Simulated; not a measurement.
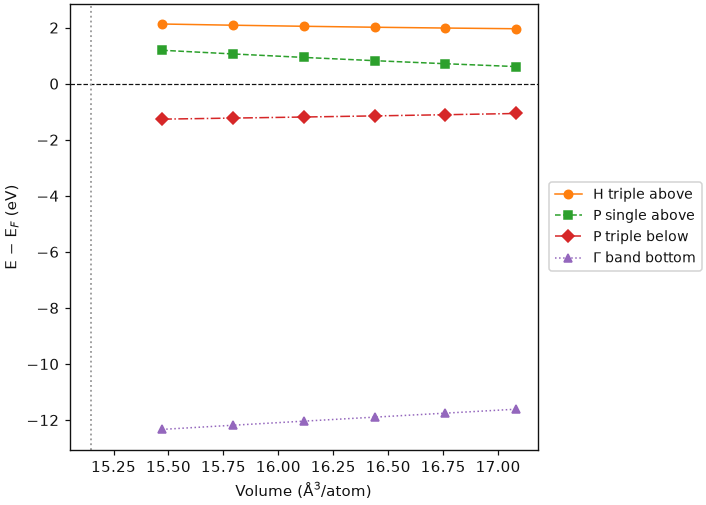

Levels at named k points against volume, from the Fermi level of each run. Each is named by its point, its degeneracy (spin aside) and its side of the Fermi level at the middle volume, where it is the nearest level on that side; the band bottom is the lowest valence level above the core-like shells. One run is left out (dotted line).

System: bcc Al, space group Im-3m (No. 229), 1 atom in the primitive cell. The cell is scaled at fixed shape and fractional positions; at the middle volume, cubic a = 3.182 Å. Computed with an electronic-structure code: r2SCAN, all-electron LAPW, no spin polarisation, no spin-orbit coupling, 12×12×12 k mesh, Fermi-Dirac smearing of 0.05 eV.

| volume | H triple above (eV) | P single above (eV) | P triple below (eV) | Γ band bottom (eV) |
| --- | --- | --- | --- | --- |
| 15.47 Å³/atom | 2.13 | 1.19 | −1.26 | −12.33 |
| 15.79 Å³/atom | 2.09 | 1.06 | −1.23 | −12.19 |
| 16.12 Å³/atom | 2.05 | 0.94 | −1.19 | −12.04 |
| 16.44 Å³/atom | 2.01 | 0.82 | −1.15 | −11.90 |
| 16.76 Å³/atom | 1.99 | 0.71 | −1.11 | −11.75 |
| 17.08 Å³/atom | 1.96 | 0.61 | −1.06 | −11.61 |

Estimate the levels at 15.15 Å³/atom.

Fits against the logarithm of the volume give +2.16 eV for H triple above, +1.31 eV for P single above, −1.31 eV for P triple below and −12.49 eV for Γ band bottom. The run gives +2.17, +1.33, −1.30 and −12.49 eV; the largest miss is 0.02 eV.

How does the occupied bandwidth scale with volume?

The Fermi level lies 12.49 eV above the band bottom at the smallest volume and 11.61 eV at the largest, a power law of about V^−0.60; free electrons give V^−0.67, and a width of 11.9 eV for 3 electrons an atom at the middle volume, against 12.0 eV here.

This isn't the form of Al at room conditions, which is fcc. The Fermi level is that of this mesh and smearing. The pressure runs from 7 to −4 GPa along the series.

Time and hardware: 7 timed runs behind this (r2SCAN single point) took 2.1 to 2.4 s of wall time each (median 2.4 s), on one thread of Arm Neoverse V2. Launch command: `dft run input.yaml --threads 1 --pin off --max-ram 3072MiB --backend cpu --events-out ev --progress --plain --runs-dir out`. The hosts were shared, so the times are rough. The program was a development build.
